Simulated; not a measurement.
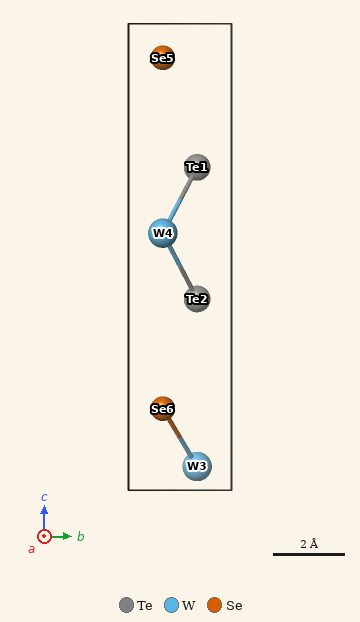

The input geometry (ball-and-stick view of the cell of the calculation, along the a axis; atoms are numbered from 1 in the order of the input). An atom can appear more than once, as a periodic image. Near neighbours in the periodic cell (some may lie outside the picture): Te has 3 W at 2.71 Å; W has 6 Se at 2.56 Å; W has 6 Te at 2.71 Å; Se has 3 W at 2.56 Å.

## Phonon calculation of WTeSe

System: WTeSe (6 atoms in the cell).
Method: DFT PBE+D3(BJ), scalar-relativistic, plane waves, PAW.

The structure derives from a Materials Project entry. The run did not end well. It belongs to a series of runs on one base structure; here: dielectric tensors at the zone centre. Figures and captions count atoms from 1; the log counts them from 0 in places.

### The input
```yaml
crystal:
  lattice:
    - [3.3847457949, 0.0, 0.0]
    - [-1.6923728975, 2.9312758437, 0.0]
    - [0.0, 0.0, 13.286358343]
  atoms:
    - { symbol: Te, position: [0.3333333333, 0.6666666667, 0.6920210782] }
    - { symbol: Te, position: [0.3333333333, 0.6666666667, 0.4099763781] }
    - { symbol: W, position: [0.3333333333, 0.6666666667, 0.0508692336] }
    - { symbol: W, position: [0.6666666667, 0.3333333333, 0.5510002649] }
    - { symbol: Se, position: [0.6666666667, 0.3333333333, -0.0730709274] }
    - { symbol: Se, position: [0.6666666667, 0.3333333333, 0.1748079726] }
basis:
  ecutwfc: 420
kpoints:
  mp_grid: { grid: [12, 12, 2] }
hamiltonian:
  xc: pbe
  dispersion: d3bj
scf:
  occupations: { method: fixed }
output: {}
phonons:
  method: dfpt
  dielectric: true
  rigid_motions: translations
```

Launched with:
```bash
dft run input.yaml --threads 4 --pin off --max-ram 8192MiB --backend cpu --events-out ev --progress --plain --runs-dir out
```

### Log
```
Engine: dft, x86_64-unknown-linux-gnu
Pseudopotentials: kind: paw
Pseudopotential: Te, paw, valence charge 16, recommended cutoff 420 eV (normal), Te.paw
Pseudopotential: W, paw, valence charge 14, recommended cutoff 420 eV (normal), W.paw
Pseudopotential: Se, paw, valence charge 16, recommended cutoff 420 eV (normal), Se.paw
Functional definition: PBE
  parameter kappa = 0.804
  parameter beta = 0.06672455060314922
  exchange = pbe_x(kappa = kappa, mu = beta*pi^2/3)
  correlation = pbe_c(beta = beta)
Crystal: 6 atoms, lattice volume = 131.822 Å³
Basis set: ecut = 420 eV, 2589 PW (Γ), exchange–correlation on 48×48×180 points (8 copies of the dense FFT grid, shifted against one another)
Bands: 56, of which v1, the nominal top of the filled ones, is band 46 counted from 1 (45 counted from 0)
Symmetry: 6 space group operations
k-points: 86 of 288 (irreducible under 2 space group operations, time reversal used)
Non-local potential: Te, projectors of the file, l = 0: 2, l = 1: 2, l = 2: 2, l = 3: 2
Non-local potential: W, projectors of the file, l = 0: 3, l = 1: 2, l = 2: 2, l = 3: 1
Non-local potential: Se, projectors of the file, l = 0: 2, l = 1: 2, l = 2: 3, l = 3: 1
PAW form: soft (Blöchl's): semilocal exchange-correlation on the pseudo side does not see the compensation charge
PAW one-centre angular grid: Te, 590 points (default); XC on 64 Gauss nodes
PAW one-centre angular grid: W, 590 points (default); XC on 64 Gauss nodes
PAW one-centre angular grid: Se, 590 points (default); XC on 64 Gauss nodes
Initial density: superposition of atomic densities (neutral atoms: chi_scale 0, normalization atom), corrected by the library's trained network
Initial wavefunctions: pseudopotential atomic-orbital guess
Functional: x = pbe(κ = 0.804, μ = 0.2195149727645171), c = pbe(β = 0.06672455060314922)
SCF iter   1: F=—  HF=-45672.358745 eV  |F-HF|=—  |Δ(HF+E_count)|=         —  Δρ=4.96e-3  dr2=1.75e-1  ethr=1.77e-3  ⟨swp⟩=5.0  Hψ=15366  notcnv=0  defer=601
preconditioner: auto → Resta (q_TF=auto, 2.570 Å⁻¹)  ε∞=6.4  [insulator: Δε(μ)=0.670 eV  Ē_g=8.388 eV  n_scr=40 (ndim 8)  ℏωp=19.4 eV  f_vac=0.021  ε∞_Penn≈6.4]
SCF iter   2: F=—  HF=-45672.344961 eV  |F-HF|=—  |Δ(HF+E_count)|=   1.38e-2  Δρ=3.23e-3  dr2=3.67e-2  ethr=1.91e-4  ⟨swp⟩=2.0  Hψ=5751  notcnv=0  defer=679
SCF iter   3: F=—  HF=-45672.340283 eV  |F-HF|=—  |Δ(HF+E_count)|=   4.68e-3  Δρ=1.38e-3  dr2=1.62e-2  ethr=3.99e-5  ⟨swp⟩=2.0  Hψ=5836  notcnv=0  defer=688
SCF iter   4: F=—  HF=-45672.338205 eV  |F-HF|=—  |Δ(HF+E_count)|=   2.08e-3  Δρ=5.13e-4  dr2=7.23e-4  ethr=1.76e-5  ⟨swp⟩=2.0  Hψ=5555  notcnv=0  defer=688
SCF iter   5: F=—  HF=-45672.338126 eV  |F-HF|=—  |Δ(HF+E_count)|=   7.86e-5  Δρ=2.30e-4  dr2=1.18e-4  ethr=7.86e-7  ⟨swp⟩=2.1  Hψ=7735  notcnv=0  defer=652
SCF iter   6: F=—  HF=-45672.338122 eV  |F-HF|=—  |Δ(HF+E_count)|=   4.13e-6  Δρ=7.69e-5  dr2=1.12e-5  ethr=1.29e-7  ⟨swp⟩=2.0  Hψ=8149  notcnv=0  defer=399
SCF iter   7: F=—  HF=-45672.338124 eV  |F-HF|=—  |Δ(HF+E_count)|=   1.86e-6  Δρ=3.41e-5  dr2=3.21e-6  ethr=1.22e-8  ⟨swp⟩=2.0  Hψ=6130  notcnv=0  defer=292
SCF iter   8: F=—  HF=-45672.338126 eV  |F-HF|=—  |Δ(HF+E_count)|=   1.91e-6  Δρ=1.05e-5  dr2=2.12e-7  ethr=3.49e-9  ⟨swp⟩=2.0  Hψ=8325  notcnv=0  defer=252
SCF iter   9: F=—  HF=-45672.338126 eV  |F-HF|=—  |Δ(HF+E_count)|=   1.46e-7  Δρ=4.00e-6  dr2=2.30e-8  ethr=2.30e-10  ⟨swp⟩=2.0  Hψ=8315  notcnv=0  defer=252
SCF iter  10: F=—  HF=-45672.338126 eV  |F-HF|=—  |Δ(HF+E_count)|=   3.12e-8  Δρ=9.76e-7  dr2=1.50e-9  ethr=2.50e-11  ⟨swp⟩=2.0  Hψ=6128  notcnv=0  defer=252
SCF iter  11: F=—  HF=-45672.338126 eV  |F-HF|=—  |Δ(HF+E_count)|=   1.15e-9  Δρ=2.76e-7  dr2=1.19e-10  ethr=1.64e-12  ⟨swp⟩=2.0  Hψ=8018  notcnv=0  defer=252
SCF iter  12: F=-45672.338126 eV  HF=-45672.338126 eV  |F-HF|=7.28e-12  |Δ(HF+E_count)|=  1.24e-10  Δρ=9.63e-8  dr2=2.43e-11  ethr=1.00e-12  ⟨swp⟩=13.3  Hψ=26414  notcnv=0
SCF 1 converged in 12 iterations: F = -45672.338126 eV  dr2 = 2.43e-11
  greatest PAW one-centre occupation: 1.000 electrons in one spin orbital (limit 2), on the Se atom at site 4 (counted from 0), in its partial waves of l = 2
```

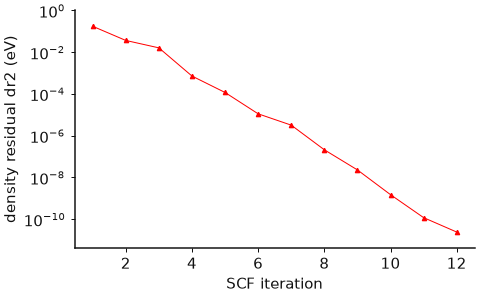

Convergence of the self-consistent field: density residual dr2 against the SCF iteration. The run ended after 12 iterations.

```
DFPT response loops at Γ: preconditioner auto → Resta (q_TF=auto, 2.570 Å⁻¹)  ε∞=9.1 (no band partly filled); β = 1.00, the filter's whole step (`scf.mixing.beta` (0.50) is not read by the response loops at its default; to damp them type it under 1.00, their step now; it binds the ground state too); Broyden in place of MSR1
Step cancelled. What follows is not a result of the run: it is the report of the last solve that finished, which converged after 12 SCF iterations.
Free energy (F): -45672.338126 eV
Harris-Foulkes:  -45672.338126 eV  (|F-HF|=7.28e-12)
Internal energy: -45672.338126 eV  (E = F + TS)
E sigma→0 (E₀):  -45672.338126 eV
Fermi energy:    13.547915 eV
--- Per-component energies (eV) ---
  E_band       = -1396.491701
  E_kinetic    = 1504.174629
  E_local      = -8913.615755  (includes V_loc(G=0)·N_el)
  E_nonlocal   = -1807.799626
  E_hartree    = 4640.792395
  E_xc         = -993.227130
  E_vxc        = -885.637402  (∫ρ·V_xc dr)
  E_paw        = -30274.273817  (= ΣΔE_a)
  E_vpaw       = -575.196754  (= ΣTr[D̂ρ^β])
  E_aug_tail   = -0.001666  (compensation charges beyond the density's cutoff)
  E_ewald      = -9825.302121
  E_disp       = -3.085037  (pairwise vdW)
  E_smearing   = -0.000000  (= −TS)
  E_closure    = 0.000000  (closes the sum)
  Σ components = -45672.338126   (vs F -45672.338126, Δ=0.00e0)
--- Band table (eV; the first three rows and the last of 86) ---
  k-point 0: bands = ["-61.0516", "-60.1646", "-34.5602", "-34.5602", "-34.5595", "-34.5595", "-34.5320", "-34.5320", "-34.5307", "-34.5307", "-34.5202", "-34.5176", "-25.2776", "-25.2319", "-25.2319", "-24.5184", "-24.3695", "-24.3695", "-23.1580", "-23.1580", "-23.1455", "-23.1455", "-23.0944", "-23.0944", "-23.0925", "-23.0860", "-23.0767", "-23.0767", "-1.6410", "-0.4163", "-0.0029", "1.0993", "6.4727", "7.9549", "9.7780", "10.4643", "10.4643", "11.5519", "11.5519", "12.0418", "12.0418", "12.2669", "12.7616", "13.0087", "13.0087", "13.4606", "15.6921", "15.6921", "15.8910", "15.8910", "17.1488", "17.1488", "17.3925", "17.3925", "17.5914", "19.7892"]
  k-point 1: bands = ["-61.0516", "-60.1646", "-34.5602", "-34.5602", "-34.5595", "-34.5595", "-34.5320", "-34.5320", "-34.5307", "-34.5307", "-34.5202", "-34.5176", "-25.2776", "-25.2319", "-25.2319", "-24.5184", "-24.3695", "-24.3695", "-23.1580", "-23.1580", "-23.1455", "-23.1455", "-23.0944", "-23.0944", "-23.0925", "-23.0860", "-23.0767", "-23.0767", "-1.6372", "-0.4768", "0.0945", "1.0479", "6.8447", "7.2889", "10.4643", "10.4643", "10.9600", "10.9811", "11.5516", "11.5516", "12.0427", "12.0427", "13.0078", "13.0078", "13.1938", "13.3925", "15.6901", "15.6901", "15.8950", "15.8950", "17.1590", "17.1590", "17.3783", "17.3783", "17.7128", "19.7849"]
  k-point 2: bands = ["-61.0511", "-60.1641", "-34.5601", "-34.5600", "-34.5596", "-34.5593", "-34.5320", "-34.5320", "-34.5309", "-34.5308", "-34.5201", "-34.5175", "-25.2752", "-25.2436", "-25.2347", "-24.5199", "-24.3798", "-24.3725", "-23.1565", "-23.1558", "-23.1464", "-23.1439", "-23.0946", "-23.0929", "-23.0914", "-23.0847", "-23.0776", "-23.0759", "-1.5476", "-0.3680", "0.1152", "1.1788", "6.6002", "8.0851", "9.7126", "10.1689", "10.5535", "11.3554", "11.3910", "11.7514", "12.1438", "12.3101", "12.4756", "12.8430", "13.1415", "13.2973", "15.5428", "15.6699", "15.7615", "15.8638", "16.7196", "16.7311", "17.1529", "17.2494", "18.1407", "20.1637"]
  k-point 85: bands = ["-61.0449", "-60.1580", "-34.5594", "-34.5587", "-34.5576", "-34.5573", "-34.5331", "-34.5324", "-34.5318", "-34.5313", "-34.5188", "-34.5161", "-25.3725", "-25.3044", "-25.2416", "-24.5400", "-24.4959", "-24.4409", "-23.1488", "-23.1418", "-23.1312", "-23.1287", "-23.1014", "-23.1014", "-23.0682", "-23.0666", "-23.0630", "-23.0564", "0.0754", "0.4371", "2.5415", "2.7969", "7.5695", "8.1298", "8.2258", "8.5554", "9.0236", "9.2713", "9.7504", "10.1780", "10.3464", "10.5178", "11.1123", "11.5924", "12.4580", "13.1377", "14.9015", "15.0415", "15.3027", "15.8396", "16.0173", "16.2692", "17.3262", "17.8846", "18.5608", "19.1280"]
End of that report.
Error: SIGTERM received: cancelled by the caller after 791 completed visits to k-points in the stopped stage of the field's basis
The harmonic force constants that this run solved are whole in [file]
```

### What the run reported

```tsv
quantity	value
outcome	stopped at the time limit
space group (tolerance 0.01 Å)	P-6m2 (187)
hardware	4 threads of AMD EPYC (Zen 3), 16 GiB of memory available, shared host
wall time	7.4 min (CPU time 28 min)
peak memory	2.8 GiB
```

### Diagnosis

The run was cut off by its time limit, so the output is incomplete.
